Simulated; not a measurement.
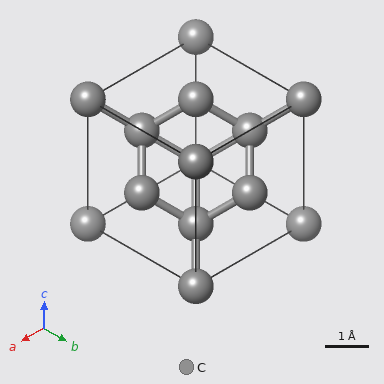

The figure gives a ball-and-stick picture of the atoms, viewed along [111]. The edges of the conventional unit cell are marked.

Edges and angles: a = 3.577 Å, b = 3.577 Å, c = 3.577 Å, α = 90.00°, β = 90.00°, γ = 90.00°.

The composition is C.

State the lattice type.

Face-centred cubic.

To which atoms is each C bonded?

Four C in a tetrahedral arrangement at about 1.5 Å.

Describe the connectivity.

The bonds build a three-dimensional framework.

Its origin is a structure as deposited in the Crystallography Open Database. Earlier steps of the study may have refined or changed the cell and positions. A calculation with the program used it as input.

Timing: the PBEsol phonon run behind this took 17 s (wall time) on one thread of Intel Xeon Platinum 8488C (Sapphire Rapids), with a peak memory of 0.52 GiB. The host was shared, so the time is rough. The program was a development build.
